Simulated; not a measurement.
System: Al.

Input

```
crystal:
  lattice:
    - [-1.5792845498, 1.5792845498, 1.59121869]
    - [1.5792845498, -1.5792845498, 1.59121869]
    - [1.6031528302, 1.6031528302, -1.59121869]
  atoms:
    - { symbol: Al, position: [0.0, 0.0, 0.0] }
basis:
  ecutwfc: 420
kpoints:
  mp_grid: { grid: [20, 20, 20] }
hamiltonian:
  xc: pbesol
scf:
  occupations: { method: gaussian, width: 0.15 }
output:
  forces: true
  stress: true
  eigenvalues: true
  write_density: true
  write_potential: true
  elf: true
  volumetric_format: npy
```

Launched as:

```sh
dft run input.yaml --threads 1 --pin off --max-ram 2560MiB --backend cpu --events-out ev --progress --plain --runs-dir out
```

Below, planes, directions and counts refer to the conventional cell (a = 3.18 Å, b = 4.47 Å, c = 4.53 Å, α = 90.00°, β = 90.00°, γ = 90.00°).

Space group Fmmm; a structure from a database of computed crystals, not necessarily the ambient phase; changed on purpose from its base cell (strain +0.0150 x Voigt [0, 0, 0, 0, 0, 1], atoms carried along); computed pressure about 2 GPa in this cell; computed without spin polarisation.

Computed with DFT PBEsol, scalar-relativistic, plane waves, PAW.

> What will maps of the valence pseudo-density and electron localisation function show?

Al–Al (2.74 Å): ρ at the midpoint is about 0.22 e/Å³; the ELF peaks at about 0.65 between the atoms.

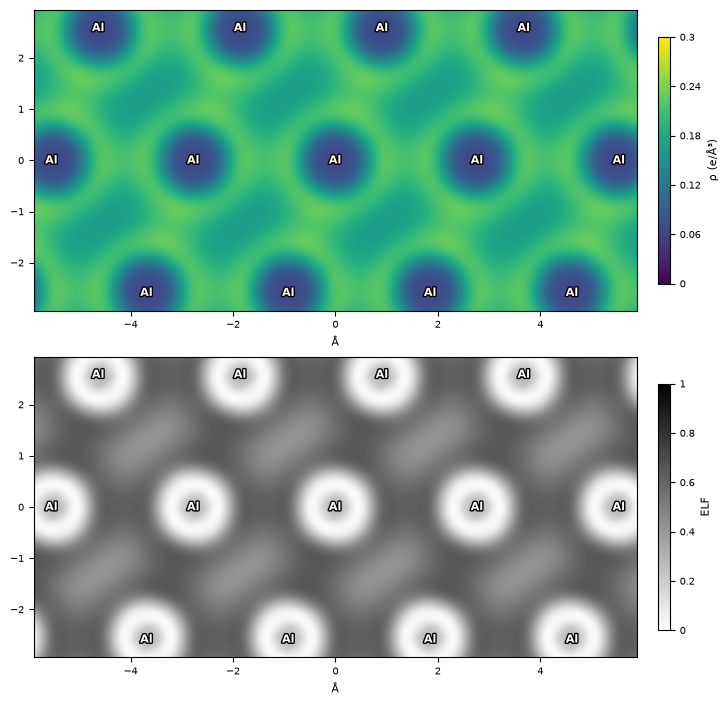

Computed valence pseudo-density and electron localisation function on the (111) plane of the conventional cell, in this order. 

In a PAW calculation such maps are meaningful between the atoms, not at the nuclei.

Run time: the PBEsol single point behind this took 7.5 s of wall time on one thread of Intel Xeon at 2.7 GHz, with a peak memory of 0.45 GiB. The host was shared, so the time is rough. The program was a development build.
